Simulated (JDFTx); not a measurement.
Geometry relaxation, with input and output: VO₂ (part 2 of 3)

Continued. System: VO₂ (P4₂/mnm, 6 atoms in the cell). Method: Kohn-Sham DFT of a periodic cell, RPBE, PseudoDojo-SR-PBE-0.5-standard, spin-polarised (JDFTx 1.7.0 (patched build)); cutoff 1142.88 eV, 2×2×4 k-mesh, fermi-dirac of 0.05 eV, collinear spins. The structure derives from a Materials Project entry. The settings are looser than a standard set-up, so the numbers are not reference values.

Geometry of the input (Å; fractional positions):
```
4.5072  0.0000  0.0000
0.0000  4.5072  0.0000
0.0000  0.0000  3.0444
V  0.5000  0.5000  0.5000
V  0.0000  0.0000  0.0000
O  0.2004  0.7996  0.5000
O  0.7996  0.2004  0.5000
O  0.7004  0.7004  0.0000
O  0.2996  0.2996  0.0000
```

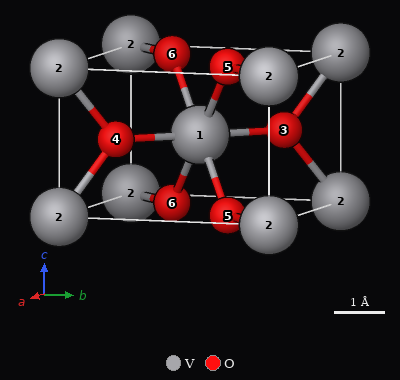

Figure 1. The structure as given in the input (ball-and-stick view of the cell of the calculation, seen slightly off an axis; atoms are numbered from 1 in the order of the input). An atom can appear more than once, as a periodic image.

**The program's output, continued**
```
-------- Electronic minimization -----------
Will mix electronic density at each iteration.
	FillingsUpdate:  mu: +0.382191691  nElectrons: 50.000000  magneticMoment: [ Abs: 2.72776  Tot: +1.97369 ]
	FillingsUpdate:  mu: +0.393039535  nElectrons: 50.000000  magneticMoment: [ Abs: 2.75984  Tot: +2.00000 ]
SCF: Cycle:  0   F: -207.221100298180176   dF: -1.273e-03   |Residual|: 2.505e-02   |deigs|: 1.990e-04
	FillingsUpdate:  mu: +0.390614964  nElectrons: 50.000000  magneticMoment: [ Abs: 2.71575  Tot: +2.00000 ]
SCF: Cycle:  1   F: -207.220979790693747   dF: +1.205e-04   |Residual|: 2.222e-02   |deigs|: 3.104e-03
	FillingsUpdate:  mu: +0.392486168  nElectrons: 50.000000  magneticMoment: [ Abs: 2.72743  Tot: +2.00000 ]
SCF: Cycle:  2   F: -207.221747766943622   dF: -7.680e-04   |Residual|: 7.147e-03   |deigs|: 1.890e-03
	FillingsUpdate:  mu: +0.392394323  nElectrons: 50.000000  magneticMoment: [ Abs: 2.72001  Tot: +2.00000 ]
SCF: Cycle:  3   F: -207.221763089965265   dF: -1.532e-05   |Residual|: 2.174e-03   |deigs|: 2.661e-04
	FillingsUpdate:  mu: +0.392456343  nElectrons: 50.000000  magneticMoment: [ Abs: 2.72148  Tot: +2.00000 ]
SCF: Cycle:  4   F: -207.221764325024282   dF: -1.235e-06   |Residual|: 5.832e-04   |deigs|: 9.132e-05
	FillingsUpdate:  mu: +0.392473988  nElectrons: 50.000000  magneticMoment: [ Abs: 2.72099  Tot: +2.00000 ]
SCF: Cycle:  5   F: -207.221764466425412   dF: -1.414e-07   |Residual|: 2.903e-04   |deigs|: 1.439e-05
	FillingsUpdate:  mu: +0.392487973  nElectrons: 50.000000  magneticMoment: [ Abs: 2.72050  Tot: +2.00000 ]
SCF: Cycle:  6   F: -207.221764512951637   dF: -4.653e-08   |Residual|: 1.058e-04   |deigs|: 1.139e-05
	FillingsUpdate:  mu: +0.392489732  nElectrons: 50.000000  magneticMoment: [ Abs: 2.72057  Tot: +2.00000 ]
SCF: Cycle:  7   F: -207.221764525251700   dF: -1.230e-08   |Residual|: 4.804e-05   |deigs|: 3.522e-06
	FillingsUpdate:  mu: +0.392490694  nElectrons: 50.000000  magneticMoment: [ Abs: 2.72056  Tot: +2.00000 ]
SCF: Cycle:  8   F: -207.221764529942277   dF: -4.691e-09   |Residual|: 2.406e-05   |deigs|: 1.903e-06
	FillingsUpdate:  mu: +0.392491292  nElectrons: 50.000000  magneticMoment: [ Abs: 2.72052  Tot: +2.00000 ]
SCF: Cycle:  9   F: -207.221764531573058   dF: -1.631e-09   |Residual|: 7.074e-06   |deigs|: 1.501e-06
	FillingsUpdate:  mu: +0.392491633  nElectrons: 50.000000  magneticMoment: [ Abs: 2.72051  Tot: +2.00000 ]
SCF: Cycle: 10   F: -207.221764531956296   dF: -3.832e-10   |Residual|: 3.344e-06   |deigs|: 3.729e-07
	FillingsUpdate:  mu: +0.392491711  nElectrons: 50.000000  magneticMoment: [ Abs: 2.72051  Tot: +2.00000 ]
SCF: Cycle: 11   F: -207.221764532141890   dF: -1.856e-10   |Residual|: 1.547e-06   |deigs|: 1.891e-07
SCF: Converged (|Delta E|<1.000000e-09 for 2 iters).

Setting wave functions to eigenvectors of Hamiltonian
# Lattice vectors:
R =
[      8.57227            0            0  ]
[            0      8.57227            0  ]
[            0            0      5.54528  ]
unit cell volume = 407.488

# Strain tensor in Cartesian coordinates:
[   0.00644431            0            0  ]
[            0   0.00644431            0  ]
[            0            0   -0.0361364  ]

# Stress tensor in Cartesian coordinates [Eh/a0^3]:
[ -0.000129167            0            0  ]
[            0 -0.000129167            0  ]
[            0            0  0.000173316  ]

# Ionic positions in lattice coordinates:
ion V   0.500000000000000   0.500000000000000   0.500000000000000 1
ion V   0.000000000000000   0.000000000000000   0.000000000000000 1
ion O   0.199149236828876   0.800850763171124   0.500000000000000 1
ion O   0.800850763171124   0.199149236828876   0.500000000000000 1
ion O   0.699149236828876   0.699149236828876   0.000000000000000 1
ion O   0.300850763171124   0.300850763171124   0.000000000000000 1

# Forces in Cartesian coordinates:
force V  -0.000000000000000  -0.000000000000000   0.000000000000000 1
force V   0.000000000000000  -0.000000000000000  -0.000000000000000 1
force O   0.001441508737300  -0.001441508737300  -0.000000000000000 1
force O  -0.001441508737300   0.001441508737300  -0.000000000000000 1
force O   0.001441508737300   0.001441508737300  -0.000000000000000 1
force O  -0.001441508737300  -0.001441508737300  -0.000000000000000 1

# Energy components:
   Eewald =     -147.6652972756033364
       EH =       51.8873357914372235
     Eloc =     -174.4093279928873983
      Enl =       -8.5748436631978198
      Exc =      -39.6343778525479138
 Exc_core =        6.8531927914703692
       KE =      104.3223133064373656
-------------------------------------
     Etot =     -207.2210048948915642
       TS =        0.0007596372503220
-------------------------------------
        F =     -207.2217645321418900

LatticeMinimize: Iter:   2  F: -207.221764532141890  |grad|_K:  1.432e-02  alpha:  1.000e+00  linmin: -7.806e-01

#--- Lowdin population analysis ---
# oxidation-state V +1.389 +1.389
# magnetic-moments V +1.197 +1.197
# oxidation-state O -0.660 -0.660 -0.660 -0.660
# magnetic-moments O -0.103 -0.103 -0.103 -0.103

-------- Electronic minimization -----------
Will mix electronic density at each iteration.
	FillingsUpdate:  mu: +0.392491711  nElectrons: 50.000000  magneticMoment: [ Abs: 2.72557  Tot: +2.00372 ]
	FillingsUpdate:  mu: +0.389913647  nElectrons: 50.000000  magneticMoment: [ Abs: 2.72049  Tot: +2.00000 ]
SCF: Cycle:  0   F: -207.222934073523959   dF: -1.083e-03   |Residual|: 1.600e-02   |deigs|: 1.972e-04
	FillingsUpdate:  mu: +0.391845213  nElectrons: 50.000000  magneticMoment: [ Abs: 2.72680  Tot: +1.99999 ]
SCF: Cycle:  1   F: -207.222982013763215   dF: -4.794e-05   |Residual|: 1.328e-02   |deigs|: 1.844e-03
	FillingsUpdate:  mu: +0.390909909  nElectrons: 50.000000  magneticMoment: [ Abs: 2.71579  Tot: +1.99999 ]
SCF: Cycle:  2   F: -207.223201348085809   dF: -2.193e-04   |Residual|: 4.061e-03   |deigs|: 1.085e-03
	FillingsUpdate:  mu: +0.391304171  nElectrons: 50.000000  magneticMoment: [ Abs: 2.71429  Tot: +1.99999 ]
SCF: Cycle:  3   F: -207.223219516839549   dF: -1.817e-05   |Residual|: 1.464e-03   |deigs|: 3.064e-04
	FillingsUpdate:  mu: +0.391328669  nElectrons: 50.000000  magneticMoment: [ Abs: 2.71429  Tot: +1.99999 ]
SCF: Cycle:  4   F: -207.223220057272670   dF: -5.404e-07   |Residual|: 6.562e-04   |deigs|: 2.955e-05
	FillingsUpdate:  mu: +0.391350300  nElectrons: 50.000000  magneticMoment: [ Abs: 2.71404  Tot: +1.99999 ]
SCF: Cycle:  5   F: -207.223220183982363   dF: -1.267e-07   |Residual|: 1.691e-04   |deigs|: 2.262e-05
	FillingsUpdate:  mu: +0.391355632  nElectrons: 50.000000  magneticMoment: [ Abs: 2.71382  Tot: +1.99999 ]
SCF: Cycle:  6   F: -207.223220214882730   dF: -3.090e-08   |Residual|: 8.943e-05   |deigs|: 7.397e-06
	FillingsUpdate:  mu: +0.391361027  nElectrons: 50.000000  magneticMoment: [ Abs: 2.71370  Tot: +1.99999 ]
SCF: Cycle:  7   F: -207.223220225981095   dF: -1.110e-08   |Residual|: 3.888e-05   |deigs|: 5.001e-06
	FillingsUpdate:  mu: +0.391363095  nElectrons: 50.000000  magneticMoment: [ Abs: 2.71369  Tot: +1.99999 ]
SCF: Cycle:  8   F: -207.223220228655862   dF: -2.675e-09   |Residual|: 1.601e-05   |deigs|: 2.486e-06
	FillingsUpdate:  mu: +0.391363632  nElectrons: 50.000000  magneticMoment: [ Abs: 2.71368  Tot: +1.99999 ]
SCF: Cycle:  9   F: -207.223220229589913   dF: -9.341e-10   |Residual|: 6.650e-06   |deigs|: 9.711e-07
	FillingsUpdate:  mu: +0.391363930  nElectrons: 50.000000  magneticMoment: [ Abs: 2.71368  Tot: +1.99999 ]
SCF: Cycle: 10   F: -207.223220229840564   dF: -2.507e-10   |Residual|: 2.467e-06   |deigs|: 4.447e-07
SCF: Converged (|Delta E|<1.000000e-09 for 2 iters).

Setting wave functions to eigenvectors of Hamiltonian
# Lattice vectors:
R =
[      8.65387            0            0  ]
[            0      8.65387            0  ]
[            0            0      5.45131  ]
unit cell volume = 408.246

# Strain tensor in Cartesian coordinates:
[     0.016025            0            0  ]
[            0     0.016025            0  ]
[            0            0   -0.0524696  ]

# Stress tensor in Cartesian coordinates [Eh/a0^3]:
[ -4.23446e-05            0            0  ]
[            0 -4.23446e-05            0  ]
[            0            0  3.40636e-05  ]

# Ionic positions in lattice coordinates:
ion V   0.500000000000000   0.500000000000000   0.500000000000000 1
ion V   0.000000000000000   0.000000000000000   0.000000000000000 1
ion O   0.200550215106811   0.799449784893189   0.500000000000000 1
ion O   0.799449784893189   0.200550215106811   0.500000000000000 1
ion O   0.700550215106811   0.700550215106811   0.000000000000000 1
ion O   0.299449784893189   0.299449784893189   0.000000000000000 1

# Forces in Cartesian coordinates:
force V  -0.000000000000000   0.000000000000000   0.000000000000000 1
force V  -0.000000000000000   0.000000000000000  -0.000000000000000 1
force O  -0.000283028760894   0.000283028760894   0.000000000000000 1
force O   0.000283028760894  -0.000283028760894   0.000000000000000 1
force O  -0.000283028760894  -0.000283028760893   0.000000000000000 1
force O   0.000283028760894   0.000283028760894   0.000000000000000 1

# Energy components:
   Eewald =     -147.2791420060972598
       EH =       52.1866898521956983
     Eloc =     -175.0927257615091435
      Enl =       -8.5703051713378215
      Exc =      -39.6325576730981766
 Exc_core =        6.8531869121244462
       KE =      104.3123305839810655
-------------------------------------
     Etot =     -207.2225232637412091
       TS =        0.0006969660993538
-------------------------------------
        F =     -207.2232202298405639

LatticeMinimize: Iter:   3  F: -207.223220229840564  |grad|_K:  3.848e-03  alpha:  1.000e+00  linmin: -4.744e-01

#--- Lowdin population analysis ---
# oxidation-state V +1.382 +1.382
# magnetic-moments V +1.196 +1.196
# oxidation-state O -0.657 -0.657 -0.657 -0.657
# magnetic-moments O -0.102 -0.102 -0.102 -0.102

-------- Electronic minimization -----------
Will mix electronic density at each iteration.
	FillingsUpdate:  mu: +0.391363930  nElectrons: 50.000000  magneticMoment: [ Abs: 2.73188  Tot: +2.01341 ]
	FillingsUpdate:  mu: +0.386257578  nElectrons: 50.000000  magneticMoment: [ Abs: 2.71485  Tot: +1.99999 ]
SCF: Cycle:  0   F: -207.223037797418073   dF: +1.251e-04   |Residual|: 1.197e-02   |deigs|: 1.831e-05
	FillingsUpdate:  mu: +0.388243212  nElectrons: 50.000000  magneticMoment: [ Abs: 2.73019  Tot: +1.99999 ]
SCF: Cycle:  1   F: -207.222980927387596   dF: +5.687e-05   |Residual|: 1.352e-02   |deigs|: 2.054e-03
	FillingsUpdate:  mu: +0.387257746  nElectrons: 50.000000  magneticMoment: [ Abs: 2.72167  Tot: +1.99999 ]
[... 7 further cycles ...]
SCF: Cycle:  9   F: -207.223300434586719   dF: -4.128e-10   |Residual|: 5.375e-06   |deigs|: 4.585e-07
	FillingsUpdate:  mu: +0.387317504  nElectrons: 50.000000  magneticMoment: [ Abs: 2.72140  Tot: +1.99999 ]
SCF: Cycle: 10   F: -207.223300434719675   dF: -1.330e-10   |Residual|: 1.705e-06   |deigs|: 5.066e-07
SCF: Converged (|Delta E|<1.000000e-09 for 2 iters).

Setting wave functions to eigenvectors of Hamiltonian
# Lattice vectors:
R =
[      8.69444            0            0  ]
[            0      8.69444            0  ]
[            0            0      5.43678  ]
unit cell volume = 410.984

# Strain tensor in Cartesian coordinates:
[    0.0207883            0            0  ]
[            0    0.0207883            0  ]
[            0            0   -0.0549946  ]

# Stress tensor in Cartesian coordinates [Eh/a0^3]:
[  2.21973e-05            0            0  ]
[            0  2.21973e-05            0  ]
[            0            0  3.67018e-05  ]

# Ionic positions in lattice coordinates:
ion V   0.500000000000000   0.500000000000000   0.500000000000000 1
ion V   0.000000000000000   0.000000000000000   0.000000000000000 1
ion O   0.200230900427178   0.799769099572822   0.500000000000000 1
ion O   0.799769099572822   0.200230900427178   0.500000000000000 1
ion O   0.700230900427178   0.700230900427178   0.000000000000000 1
ion O   0.299769099572822   0.299769099572822   0.000000000000000 1

# Forces in Cartesian coordinates:
force V  -0.000000000000000   0.000000000000000  -0.000000000000000 1
force V   0.000000000000000  -0.000000000000000   0.000000000000000 1
force O  -0.000109194475598   0.000109194475598   0.000000000000000 1
force O   0.000109194475598  -0.000109194475598   0.000000000000000 1
force O  -0.000109194475599  -0.000109194475599   0.000000000000000 1
force O   0.000109194475598   0.000109194475598   0.000000000000000 1

# Energy components:
   Eewald =     -146.8246474504845480
       EH =       52.4533756671369176
     Eloc =     -175.7925837685018848
      Enl =       -8.5646664416955467
      Exc =      -39.6213873873768421
 Exc_core =        6.8531869458614034
       KE =      104.2741569222156812
-------------------------------------
     Etot =     -207.2225655128447670
       TS =        0.0007349218749128
-------------------------------------
        F =     -207.2233004347196754

LatticeMinimize: Iter:   4  F: -207.223300434719675  |grad|_K:  2.674e-03  alpha:  1.000e+00  linmin:  2.042e-01

#--- Lowdin population analysis ---
# oxidation-state V +1.383 +1.383
# magnetic-moments V +1.198 +1.198
# oxidation-state O -0.657 -0.657 -0.657 -0.657
# magnetic-moments O -0.103 -0.103 -0.103 -0.103

-------- Electronic minimization -----------
Will mix electronic density at each iteration.
	FillingsUpdate:  mu: +0.387317504  nElectrons: 50.000000  magneticMoment: [ Abs: 2.70662  Tot: +1.98912 ]
	FillingsUpdate:  mu: +0.391567003  nElectrons: 50.000000  magneticMoment: [ Abs: 2.72000  Tot: +1.99999 ]
SCF: Cycle:  0   F: -207.223188239783326   dF: +1.035e-04   |Residual|: 8.633e-03   |deigs|: 3.988e-06
	FillingsUpdate:  mu: +0.390289571  nElectrons: 50.000000  magneticMoment: [ Abs: 2.70470  Tot: +1.99999 ]
SCF: Cycle:  1   F: -207.223158823650635   dF: +2.942e-05   |Residual|: 9.201e-03   |deigs|: 1.419e-03
	FillingsUpdate:  mu: +0.391007601  nElectrons: 50.000000  magneticMoment: [ Abs: 2.70981  Tot: +1.99998 ]
[... 6 further cycles ...]
SCF: Cycle:  8   F: -207.223313293271957   dF: -6.787e-10   |Residual|: 4.526e-06   |deigs|: 8.497e-07
	FillingsUpdate:  mu: +0.391006964  nElectrons: 50.000000  magneticMoment: [ Abs: 2.70800  Tot: +1.99998 ]
SCF: Cycle:  9   F: -207.223313293386752   dF: -1.148e-10   |Residual|: 2.579e-06   |deigs|: 5.145e-07
SCF: Converged (|Delta E|<1.000000e-09 for 2 iters).

Setting wave functions to eigenvectors of Hamiltonian
# Lattice vectors:
R =
[      8.68121            0            0  ]
[            0      8.68121            0  ]
[            0            0      5.42374  ]
unit cell volume = 408.751

# Strain tensor in Cartesian coordinates:
[    0.0192347            0            0  ]
[            0    0.0192347            0  ]
[            0            0    -0.057261  ]

# Stress tensor in Cartesian coordinates [Eh/a0^3]:
[ -1.67729e-05            0            0  ]
[            0 -1.67729e-05            0  ]
[            0            0 -1.65239e-05  ]

# Ionic positions in lattice coordinates:
ion V   0.500000000000000   0.500000000000000   0.500000000000000 1
ion V   0.000000000000000   0.000000000000000   0.000000000000000 1
ion O   0.200149222429159   0.799850777570841   0.500000000000000 1
ion O   0.799850777570841   0.200149222429159   0.500000000000000 1
ion O   0.700149222429159   0.700149222429159   0.000000000000000 1
ion O   0.299850777570841   0.299850777570841   0.000000000000000 1

# Forces in Cartesian coordinates:
force V   0.000000000000000   0.000000000000000   0.000000000000000 1
force V   0.000000000000000   0.000000000000000  -0.000000000000000 1
force O   0.000347311863231  -0.000347311863231  -0.000000000000000 1
force O  -0.000347311863231   0.000347311863231  -0.000000000000000 1
force O   0.000347311863231   0.000347311863231  -0.000000000000000 1
force O  -0.000347311863231  -0.000347311863231  -0.000000000000000 1

# Energy components:
   Eewald =     -147.0731457438142229
       EH =       52.3495668028472139
     Eloc =     -175.4625271117100453
      Enl =       -8.5693583929485388
      Exc =      -39.6324516115146892
 Exc_core =        6.8531850555936904
       KE =      104.3121531587231914
-------------------------------------
     Etot =     -207.2225778428233127
       TS =        0.0007354505634370
-------------------------------------
        F =     -207.2233132933867523

LatticeMinimize: Iter:   5  F: -207.223313293386752  |grad|_K:  1.861e-03  alpha:  1.000e+00  linmin:  8.671e-01

#--- Lowdin population analysis ---
# oxidation-state V +1.381 +1.381
# magnetic-moments V +1.194 +1.194
# oxidation-state O -0.656 -0.656 -0.656 -0.656
# magnetic-moments O -0.101 -0.101 -0.101 -0.101

-------- Electronic minimization -----------
Will mix electronic density at each iteration.
	FillingsUpdate:  mu: +0.391006964  nElectrons: 50.000000  magneticMoment: [ Abs: 2.71145  Tot: +2.00253 ]
	FillingsUpdate:  mu: +0.389911965  nElectrons: 50.000000  magneticMoment: [ Abs: 2.70838  Tot: +1.99998 ]
SCF: Cycle:  0   F: -207.223312355198857   dF: +2.621e-06   |Residual|: 2.298e-03   |deigs|: 1.012e-06
	FillingsUpdate:  mu: +0.390249430  nElectrons: 50.000000  magneticMoment: [ Abs: 2.71258  Tot: +1.99998 ]
SCF: Cycle:  1   F: -207.223311602104616   dF: +7.531e-07   |Residual|: 2.340e-03   |deigs|: 3.741e-04
	FillingsUpdate:  mu: +0.390065033  nElectrons: 50.000000  magneticMoment: [ Abs: 2.71120  Tot: +1.99998 ]
[... 4 further cycles ...]
SCF: Cycle:  6   F: -207.223321173993185   dF: -6.890e-10   |Residual|: 5.839e-06   |deigs|: 8.774e-07
	FillingsUpdate:  mu: +0.390069917  nElectrons: 50.000000  magneticMoment: [ Abs: 2.71165  Tot: +1.99998 ]
SCF: Cycle:  7   F: -207.223321174121935   dF: -1.288e-10   |Residual|: 3.959e-06   |deigs|: 2.142e-07
SCF: Converged (|Delta E|<1.000000e-09 for 2 iters).

Setting wave functions to eigenvectors of Hamiltonian
# Lattice vectors:
R =
[      8.68559            0            0  ]
[            0      8.68559            0  ]
[            0            0      5.42519  ]
unit cell volume = 409.273

# Strain tensor in Cartesian coordinates:
[     0.019749            0            0  ]
[            0     0.019749            0  ]
[            0            0   -0.0570104  ]

# Stress tensor in Cartesian coordinates [Eh/a0^3]:
[ -5.06394e-06            0            0  ]
[            0 -5.06394e-06            0  ]
[            0            0 -5.17494e-06  ]

# Ionic positions in lattice coordinates:
ion V   0.500000000000000   0.500000000000000   0.500000000000000 1
ion V   0.000000000000000   0.000000000000000   0.000000000000000 1
ion O   0.200318605373116   0.799681394626884   0.500000000000000 1
ion O   0.799681394626884   0.200318605373116   0.500000000000000 1
ion O   0.700318605373116   0.700318605373116   0.000000000000000 1
ion O   0.299681394626884   0.299681394626884   0.000000000000000 1

# Forces in Cartesian coordinates:
force V  -0.000000000000000   0.000000000000000  -0.000000000000000 1
force V   0.000000000000000   0.000000000000000   0.000000000000000 1
force O   0.000028967144192  -0.000028967144192   0.000000000000000 1
force O  -0.000028967144192   0.000028967144192   0.000000000000000 1
force O   0.000028967144192   0.000028967144192   0.000000000000000 1
force O  -0.000028967144192  -0.000028967144192   0.000000000000000 1
```

Launch command: `jdftx -c 1 -i VO2.in -o VO2.out`.
